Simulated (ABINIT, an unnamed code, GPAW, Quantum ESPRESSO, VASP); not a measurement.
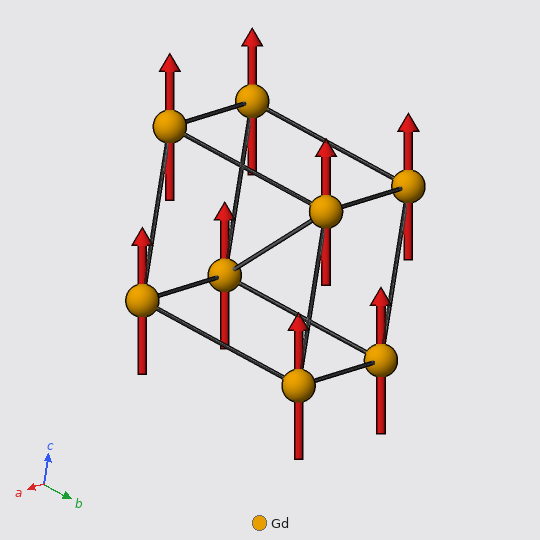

Gd, body-centred cubic (W type), space group Im-3m (No. 229), a = 4.050 Å, b = 4.050 Å, c = 4.050 Å, α = 90.00°, β = 90.00°, γ = 90.00°. The run's cell of 1 atom, with the site moments from Quantum ESPRESSO (SSSP 1.3 efficiency) as arrows (above 0.25 μB; red up, blue down). The cell is a structure as deposited in the Crystallography Open Database. This isn't the form of Gd at room conditions, which is hcp.

One fixed geometry in five programs or potential sets. Alike in all runs: functional PBE; k mesh 9 × 9 × 9 on the run's cell of 1 atom; occupations fermi-dirac, width 0.05 eV; collinear spin, ferromagnetic start; no spin-orbit coupling. All runs are metallic.

```tsv
program	pressure (GPa)	net moment (μB per cell of 1)
Quantum ESPRESSO (SSSP 1.3 efficiency)	-0.1	7.62
unnamed-code LAPW (all-electron)	-0.1	7.59
ABINIT (JTH PAW PBE v2.0)	0.0	7.61
GPAW (PAW data 1.2.1)	?	?
VASP (PBE potentials, release 64 Gd)	0.0	7.60
```

### What does GPAW (PAW data 1.2.1) give?

A pressure of -0.1 GPa and a moment of 7.62 μB. The other rows span -0.1 to 0.0 GPa and 7.59 to 7.62 μB.

### Is this cell larger or smaller than the equilibrium cell of this functional?

Neither by much: all pressures given lie within 0.3 GPa of zero (-0.1 to 0.0 GPa), near the error of finite cutoffs.

Plane-wave pressures hold the error of each finite cutoff. Each run keeps the magnetic state that it reached from a ferromagnetic start.

Notes on single rows: unnamed-code LAPW (all-electron): an open f shell can end in a state above the lowest; GPAW (PAW data 1.2.1): one-centre terms of the f shell are cut off.

Caveat: semilocal functionals without U treat localised f shells poorly, and where the shell is open runs can settle in different occupations.

Cost of the runs:

|  | Quantum ESPRESSO | unnamed code | ABINIT | GPAW | VASP |
| --- | --- | --- | --- | --- | --- |
| wall time | - | 16 s | - | - | - |
| run on | 1 thread | 2 threads | 1 thread | 1 thread | 1 core |
| processor | Arm Neoverse V1 | Intel Xeon at 2.5 GHz (Skylake/Cascade Lake) | Arm Neoverse V1 | Arm Neoverse V2 | Intel Xeon Platinum 8488C (Sapphire Rapids) |
| launch command | `OMP_NUM_THREADS=1 pw.x -in pw.in > pw.out` | `dft run input.yaml --threads 2 --pin off --max-ram 6144MiB --backend cpu --events-out ev --progress --plain --runs-dir out` | `abinit run.abi > log 2>&1` | `OMP_NUM_THREADS=1 python run.py` | `mpirun -np 1 vasp_std > vasp.out` |

Each run was timed once on a host shared with other jobs, which can slow it. A run may also have computed things that aren't shown. The unnamed code was a development build. The version of Quantum ESPRESSO was 7.5.
